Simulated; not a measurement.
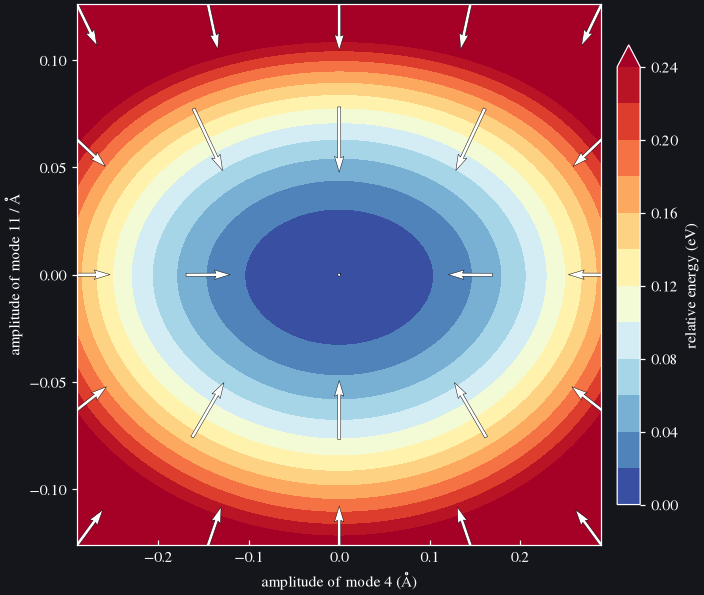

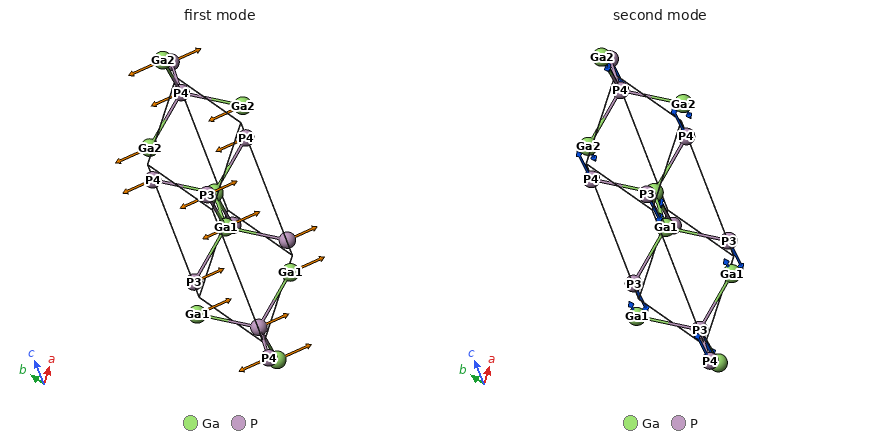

Energy landscape of GaP (R-3m, No. 166; 4 atoms in the cell). 
- The energy is mapped over two normal modes frozen in (zone-centre modes of the 4-atom cell of this scan).
- Coordinates scanned: (1) amplitude of mode 4 (72 cm⁻¹), largest displacement; (2) amplitude of mode 11 (352 cm⁻¹), largest displacement.
- Nothing is relaxed (the cell and all other modes fixed).
- The scan uses a 5 × 5 grid; 15 points were computed and 10 follow by symmetry.
- Points are written as (first, second).
- Energies: eV per cell, counted from the lowest grid point.
- The band gap closes in part of the range.
- All numbers below come from an electronic-structure code, DFT PBE, scalar-relativistic, plane waves, PAW. Settings: cutoff 420 eV, k-mesh 9×9×9, gaussian smearing 0.05 eV, no spin polarisation.

In the figure: filled contours, arrows along the force (downhill), their lengths compressed, one colour for all values above the top of the scale. Between grid points the surface is interpolated. The second picture is the structure at the lowest point

Question: Describe this landscape.

Answer: The lowest grid point is at (0.000 Å, 0.000 Å). No other kind of well shows on this grid. The highest grid point, (−0.290 Å, 0.126 Å), lies 0.504 eV above the lowest.

The whole map (15 points run) took 18 min on 1 thread of Arm Neoverse N1 (shared host).

PAW datasets: the set soft_1.
